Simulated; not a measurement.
Take the following structure.

```
CELL_PARAMETERS angstrom
5.46976 0.00000 0.00000
0.00000 5.46976 0.00000
0.00000 0.00000 5.46976
ATOMIC_POSITIONS crystal
Si 0.50000 0.00000 0.50000
Si 0.25000 0.25000 0.25000
Si 0.50000 0.50000 0.00000
Si 0.25000 0.75000 0.75000
Si 0.00000 0.00000 0.00000
Si 0.75000 0.25000 0.75000
Si 0.00000 0.50000 0.50000
Si 0.75000 0.75000 0.25000
```

### What crystal do these data define?

The element is silicon. It is face-centred cubic, space group Fd-3m (No. 227). The structure is of the kind named diamond. The cell holds eight atoms. Each Si has four Si in a tetrahedral arrangement at 2.37 Å. The bonds build a three-dimensional framework.

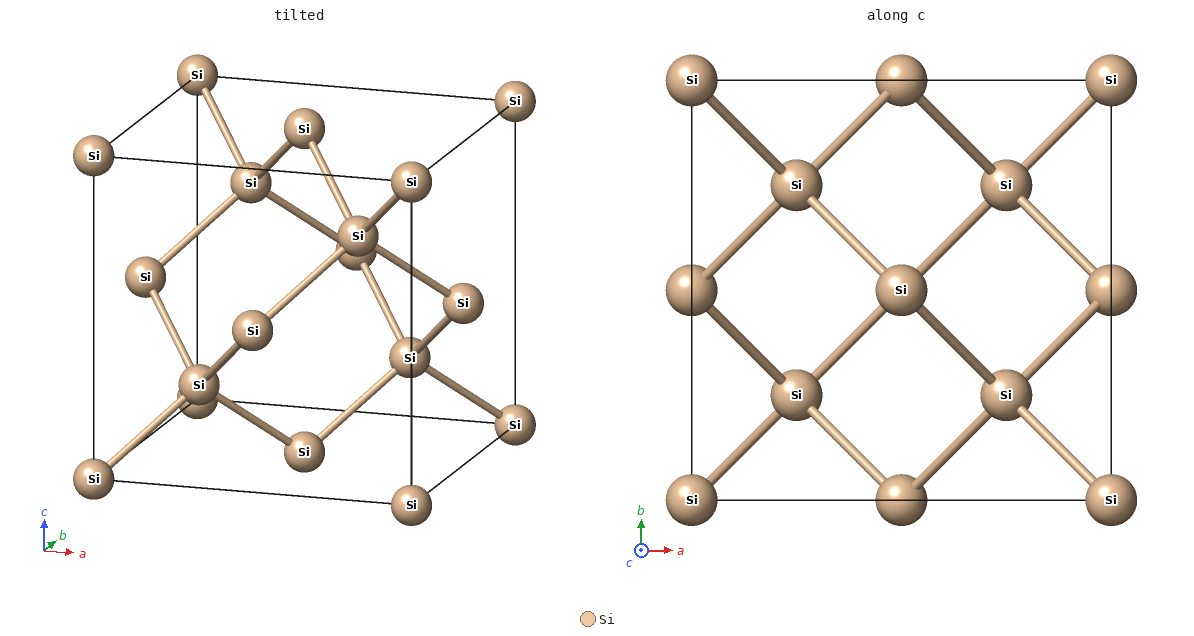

An orthographic ball-and-stick view of the structure, slightly off an axis and along the c axis. Atoms at the boundary of the conventional unit cell (the box) are drawn once for each face, edge or corner they touch. Colours: silicon light orange.

It goes back to a measured structure from the Crystallography Open Database. It is drawn as it came out of a relaxation with DFT PBE, scalar-relativistic, plane waves, PAW.

Cost: a run of the PBE cell relaxation behind this (2 atoms in its input) took 8.6 s of wall time on one thread of Arm Neoverse N1. Launch command: `dft run input.yaml --threads 1 --pin off --max-ram 1228MiB --backend cpu --events-out ev --progress --plain --runs-dir out`. The host was shared with other jobs. The program was a development build.
